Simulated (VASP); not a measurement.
**Energy of SnSe₂ along an even scaling of the cell**

System: SnSe₂ (P-3m1, 3 atoms in the cell).
Method: Kohn-Sham DFT of a periodic cell, PBE, VASP PAW PBE potentials, recommended, no spin polarisation (VASP 6.6.1).

The 7 runs differ only in the geometry, by an even scaling of the cell at fixed fractional positions. The structure derives from an entry of the Crystallography Open Database.

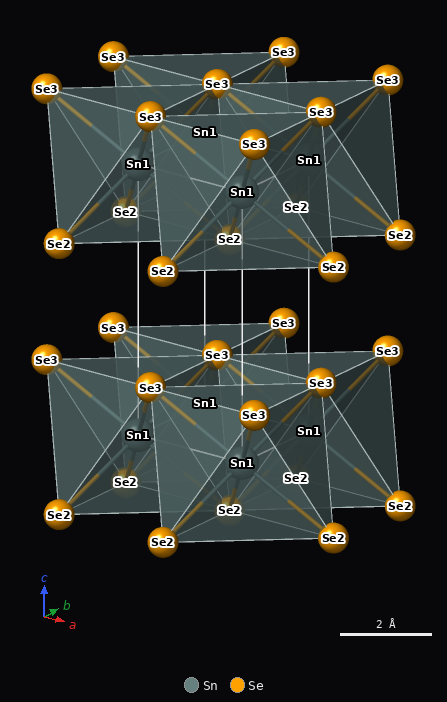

Figure 1. The structure of run 4 (polyhedral view of the cell of the calculation, seen slightly off an axis; polyhedra are completed across the faces of the cell; atoms are numbered from 1 in the order of the input).

## INCAR of run 4
```
  PREC = Accurate
  ENCUT = 520
  EDIFF = 1E-7
  ISMEAR = -1
  SIGMA = 0.05
  LREAL = F
  LASPH = T
  NELM = 100
  ALGO = Normal
  ISIF = 2
  LWAVE = F
  LCHARG = T
  GGA = PE
  LELF = T
  LVHAR = T
  NBANDS = 20
```

## KPOINTS of run 4
```
regular mesh
0
Gamma
  8 8 5
```

## POSCAR of run 4
```
SnSe2
1.0
    3.8110000000      0.0000000000      0.0000000000
   -1.9055000000      3.3004228138      0.0000000000
    0.0000000000      0.0000000000      6.1360000000
Sn Se
1 2
Direct
    0.0000000000      0.0000000000      0.0000000000
    0.6666666667      0.3333333333      0.7510000000
    0.3333333333      0.6666666667      0.2490000000
```

Command:
```bash
cat potpaw_PBE.64/Sn_d/POTCAR potpaw_PBE.64/Se/POTCAR > POTCAR
mpirun -np 1 vasp_std > vasp.out
```

Run 6 has the same physical settings and fractional positions; its lattice vectors (Å) are:
```
   3.861150    0.000000    0.000000
  -1.930575    3.343854    0.000000
   0.000000    0.000000    6.216746
```

## Results, with one run withheld

| run | volume per atom (Å³) | free energy per atom, from the lowest run given (meV) | pressure (GPa) | gap on the mesh (eV) |
| --- | --- | --- | --- | --- |
| 1 | 24.182 | 113.91 | 11.47 | 0.88 |
| 2 | 24.697 | 80.52 | 9.31 | 0.86 |
| 3 | 25.212 | 53.73 | 7.37 | 0.83 |
| 4 | 25.726 | 32.85 | 5.62 | 0.81 |
| 5 | 26.241 | 17.29 | 4.05 | 0.78 |
| 6 | 26.755 | ? | ? | ? |
| 7 | 27.270 | 0.00 | 1.38 | 0.72 |

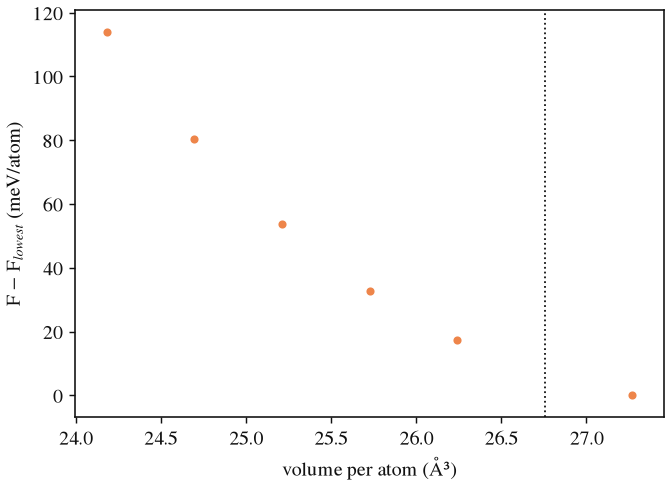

Figure 2. Free energy per atom of the runs given; the dotted line marks run 6.

What should run 6 give?

A cubic polynomial in V^(−2/3) (the Birch–Murnaghan form), fitted to the 6 runs given, misses them by at most 0.02 meV per atom. With x = V^(−2/3) − 0.11536 Å⁻², it reads F = 40.471 + 13078 x + 1.0086e+06 x² + 2.7811e+06 x³ (meV per atom). At run 6 it gives 6.50 meV per atom, and the run itself gives 6.50. The slope of the fit gives a pressure −dF/dV of 2.67 GPa there, and the run prints 2.65 GPa. The fit has no minimum inside this range. The gap on the mesh goes, without turning, from 0.88 eV in run 1 to 0.72 eV in run 7; run 6 has 0.75 eV. These are gaps of this functional on this mesh, which can miss the band edges; they aren't the measured gap.

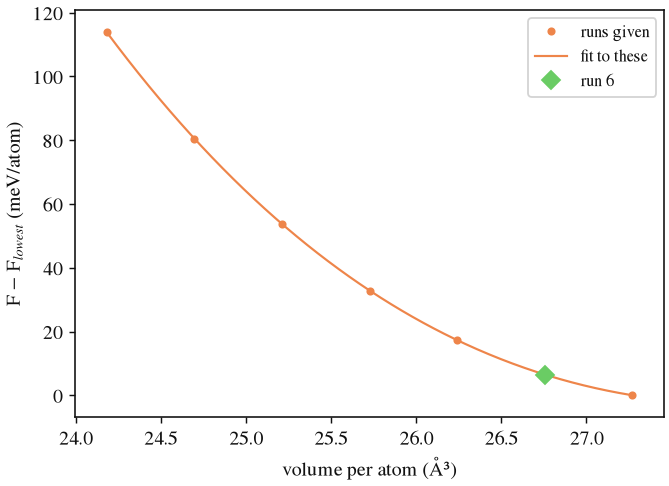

Figure 3. The fit and the withheld run.

## OSZICAR and lines of OUTCAR (run 6)
```
N       E                     dE             d eps       ncg     rms          rms(c)
DAV:   1     0.202650251101E+03    0.20265E+03   -0.12196E+04  1632   0.147E+03
DAV:   2     0.116120702809E+02   -0.19104E+03   -0.18379E+03  1696   0.379E+02
DAV:   3    -0.112932012960E+02   -0.22905E+02   -0.22358E+02  1964   0.114E+02
DAV:   4    -0.120781414326E+02   -0.78494E+00   -0.78371E+00  1924   0.221E+01
DAV:   5    -0.120969093623E+02   -0.18768E-01   -0.18766E-01  2148   0.361E+00    0.494E+00
DAV:   6    -0.118417337181E+02    0.25518E+00   -0.52494E-01  2432   0.743E+00    0.318E+00
DAV:   7    -0.118248658529E+02    0.16868E-01   -0.15745E-01  1856   0.246E+00    0.103E+00
DAV:   8    -0.118248537777E+02    0.12075E-04   -0.12314E-02  2020   0.106E+00    0.275E-01
DAV:   9    -0.118253881912E+02   -0.53441E-03   -0.15331E-03  1852   0.305E-01    0.850E-02
DAV:  10    -0.118254007970E+02   -0.12606E-04   -0.12007E-04  2144   0.753E-02    0.336E-02
DAV:  11    -0.118254333613E+02   -0.32564E-04   -0.44387E-05  1748   0.377E-02    0.809E-03
DAV:  12    -0.118254337005E+02   -0.33922E-06   -0.27819E-06  2116   0.114E-02    0.632E-03
DAV:  13    -0.118254343215E+02   -0.62096E-06   -0.23467E-06  1752   0.792E-03    0.278E-03
DAV:  14    -0.118254344445E+02   -0.12308E-06   -0.47841E-08  1520   0.138E-03    0.128E-03
DAV:  15    -0.118254345111E+02   -0.66574E-07   -0.27640E-08  1340   0.118E-03
   1 F= -.11825435E+02 E0= -.11825417E+02  d E =-.344934E-04
[... from OUTCAR:]
  free energy    TOTEN  =       -11.82543451 eV
  energy without entropy =      -11.82540002  energy(sigma->0) =      -11.82541726
 E-fermi :   4.1533     XC(G=0):  -9.2772     alpha+bet : -9.8531
  free  energy   TOTEN  =       -11.8254345111 eV
  energy  without entropy=      -11.8254000177  energy(sigma->0) =      -11.82541726
```

Wall times with 3 atoms in the input: PBE single point, 42 s; PBE equation of state (6 runs), 45 to 63 s each. They ran on one MPI rank of Intel Xeon Platinum 8488C (Sapphire Rapids). The times give a sense of scale, and aren't a controlled comparison. The hosts were shared with other jobs.
